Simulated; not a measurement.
Given this structure:

```xyz
9
Lattice="3.4139 0.0000 0.0000 -1.7069 2.9565 0.0000 0.0000 0.0000 29.8001" Properties=species:S:1:pos:R:3 pbc="T T T"
W     1.7069    0.9855   14.9000
W     0.0000    1.9710    8.0442
W     0.0000    1.9710   21.7559
Se    0.0000    1.9710   16.5621
Se    1.7069    0.9855    9.7064
Se    1.7069    0.9855   23.4169
Se    0.0000    1.9710   13.2380
Se    1.7069    0.9855    6.3832
Se    1.7069    0.9855   20.0937
```

### Work out the structure from the coordinates.

Its composition is WSe2. The cell comprises 3 formula units: 3 W, 6 Se. The coordination shell of W holds six Se in a trigonal prismatic arrangement at 2.58 Å. Se bonds to three W in a trigonal pyramidal arrangement at 2.58 Å. Some metal-metal contacts may not be counted. The contacts within bonding distance build WSe2 layers parallel to (001).

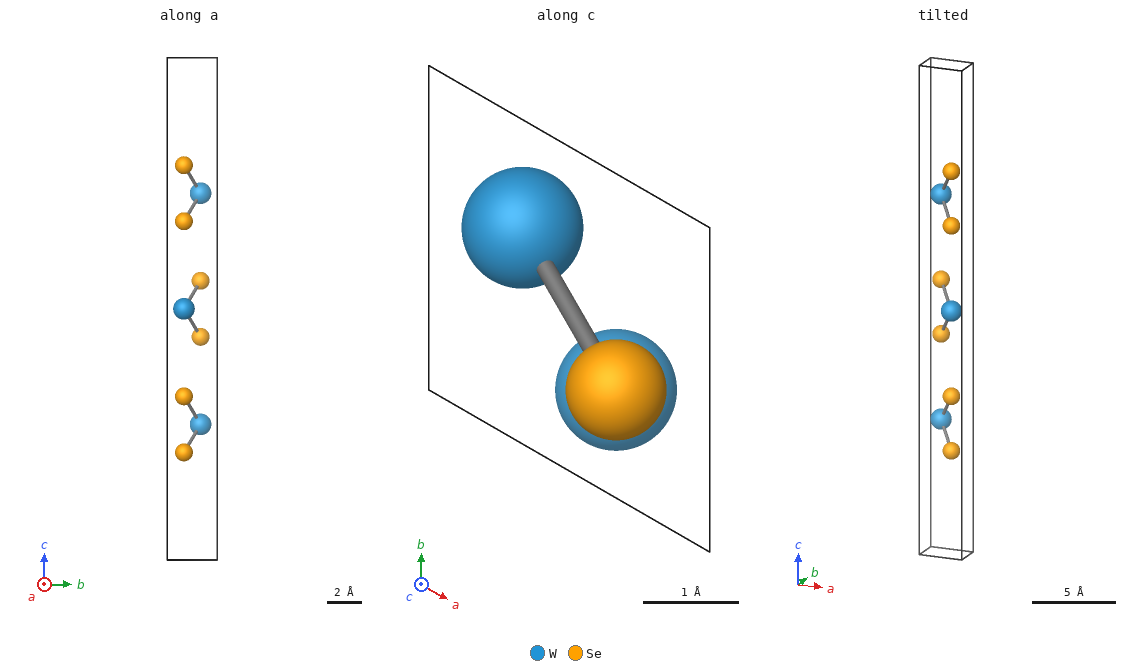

The crystal in a ball-and-stick representation, seen along the a axis, along the c axis and slightly off an axis. The simulation cell is drawn as a box.

Its origin is a structure listed in the Materials Project. The cell was then strained or its atoms displaced on purpose. It went into a calculation with the program.

At this level of theory the run's own cell isn't at rest (stretched, at -4 GPa), so its distances can differ from those at equilibrium, the more so the softer the solid.

Timing: the r2SCAN single point behind this (9 atoms in its input) took 32 s of wall time on 2 threads of virtual AMD Turin (Zen 5), with a peak memory of 1.3 GiB. The command was `dft run input.yaml --threads 2 --pin off --max-ram 5120MiB --backend cpu --events-out ev --progress --plain --runs-dir out`. The host was shared with other jobs. The program was a development build.
